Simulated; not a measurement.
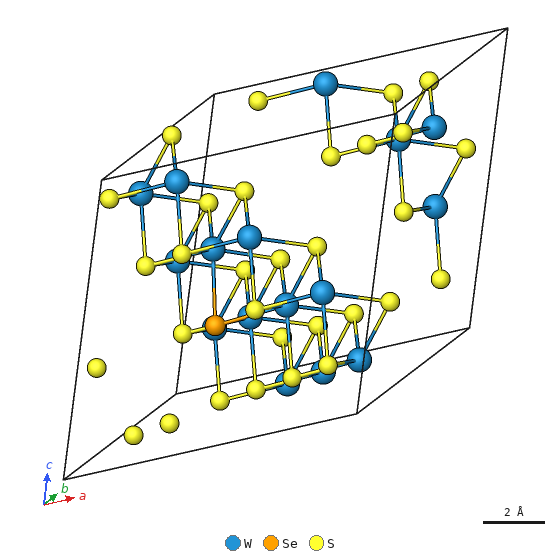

The figure gives a ball-and-stick picture of the atoms, viewed slightly off an axis. The supercell is drawn as a box. The host is WS2, in a cell of 39 sites, and the cell is neutral.

Question: Name the defect and give its surroundings.

Answer: Selenium on a sulfur site (a substitutional impurity). It is bonded to three W in a trigonal pyramidal arrangement at about 2.5 Å. Some metal-metal contacts may not be counted.

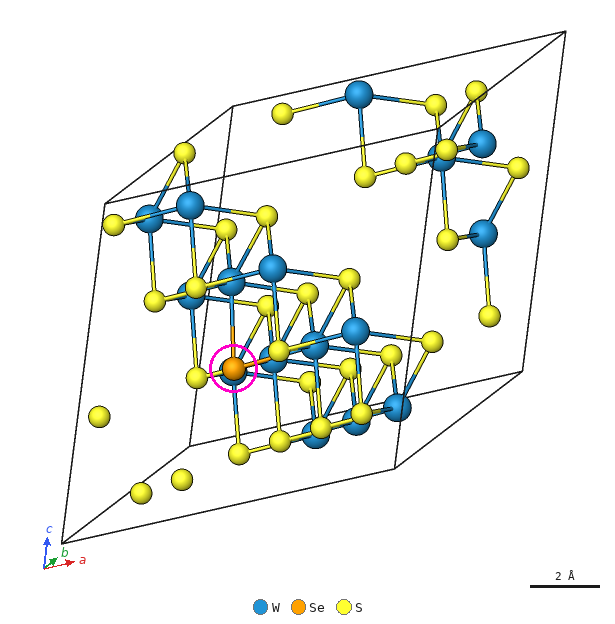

The same cell with a ring at the defect's site.

The atoms were relaxed in the host's cell with DFT PBE, scalar-relativistic, plane waves, PAW.

The PBE relaxation behind this (39 atoms in its input) took 2.9 min on 4 threads of Arm Neoverse V2, with a peak memory of 3.4 GiB. The machine was shared, and the program was a development build.
